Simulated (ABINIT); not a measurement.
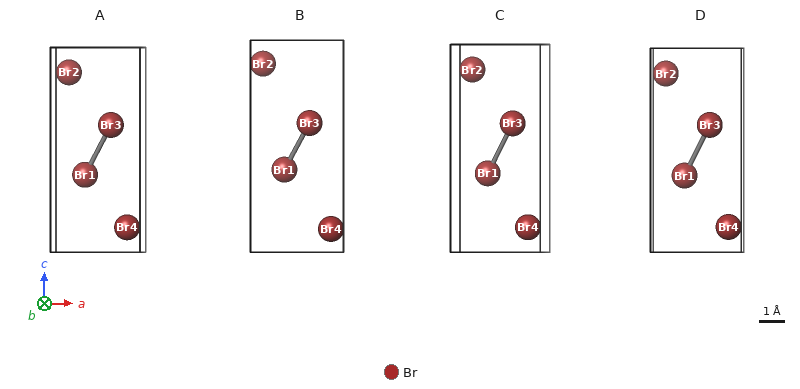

4 geometries from one relaxation of crystalline Br (set up in Cmce), in shuffled order. Style: ball-and-stick. Shown: the cell of the calculation, along the b axis.

The run lets cell and atoms move.

These are results of Kohn-Sham DFT of a periodic cell, PBEsol, PseudoDojo NC SR PBEsol v0.4.1 standard in ABINIT, not measurements. Settings: plane-wave cutoff 625.9 eV; k-point mesh 7 × 7 × 3; occupations fermi-dirac; smearing width 0.05 eV; no spin polarisation.

**Order the frames from highest to lowest energy.**

B, D, A, C. They are steps 0, 6, 11, 21, at +63.2 meV per atom, +21.2 meV per atom, +5.3 meV per atom relative to the last. The energy falls by 63.2 meV per atom in 21 geometry steps. The largest force component goes from 0.66 to 0.0018 eV/Å. Pressure: 0.10 GPa at the start and 0.00 GPa at the end. The largest moves relative to the cell, 0.12 Å, are those of Br1, Br2, Br3 and Br4. Br1 goes along [−2 2 −1]. The drawn cell changes as follows: a = b 4.087 → 4.118 Å (+0.7 %), c 8.702 → 8.531 Å (−2.0 %), γ 69.3° → 58.3°; the volume changes by −9.4 %. Some distances before and after: Br1–Br4 3.367 → 2.988 Å, Br1–Br3 2.287 → 2.399 Å. The space group stays Cmce (No. 64). Cost: 6.5 min on 4 threads of Intel(R) Xeon(R) 6975P-C (Granite Rapids) (shared host), peak memory 0.44 GiB.

Limits of the set-up: without a dispersion correction the spacing of layers or molecules that only dispersion holds together is unreliable.
